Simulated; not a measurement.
System: VPt₃, space group Pm-3m (No. 221).

The given structure:
```xyz
4
Lattice="3.8700 0.0000 0.0000 0.0000 3.8700 0.0000 0.0000 0.0000 3.8700" Properties=species:S:1:pos:R:3 pbc="T T T"
V     0.0000    0.0000    0.0000
Pt    0.0000    1.9350    1.9350
Pt    1.9350    0.0000    1.9350
Pt    1.9350    1.9350    0.0000
```

How it was computed, with an electronic-structure code: plane-wave density functional theory, PAW datasets, Gaussian smearing 0.05 eV: magnetic starts at the geometry given; energies counted from the first row's state on a like mesh; signs (u up, d down) over the magnetic atoms in order. Level: PBE, collinear spin.

- PAW set: soft_2
- wave cutoff: 420 eV
- k mesh of first row: 10×10×10

Key: 1 = ferromagnetic (signs u); 2 = no spin polarisation; 3 = small parallel starting moments (signs u).

Predict the energy relative to the first start of each magnetic start.

Among these starts the lowest are no. 1 and no. 3, which are equal within what the calculation resolves; no. 2 is 50.09 meV/atom higher.

```tsv
magnetic start	energy relative to the first start (meV/atom)	largest moment (μB)	pressure (GPa)
no. 1	0.00	1.387	9.89
no. 2	50.09	0.000	8.90
no. 3	0.00	1.387	9.89
```

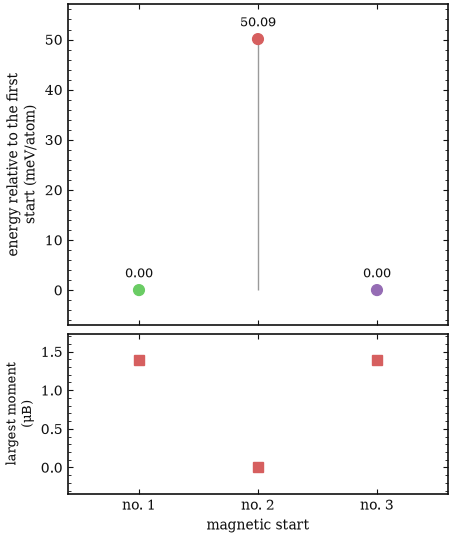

Cost: 3 of the runs behind this (PBE single point; inputs of 4 atoms) took 4.7 to 20 s of wall time each, on 4 threads of AMD EPYC 7571. Launch command: `dft run input.yaml --threads 4 --pin off --max-ram 9216MiB --backend cpu --events-out ev --progress --plain --runs-dir out`. The hosts were shared with other jobs. The program was a development build.
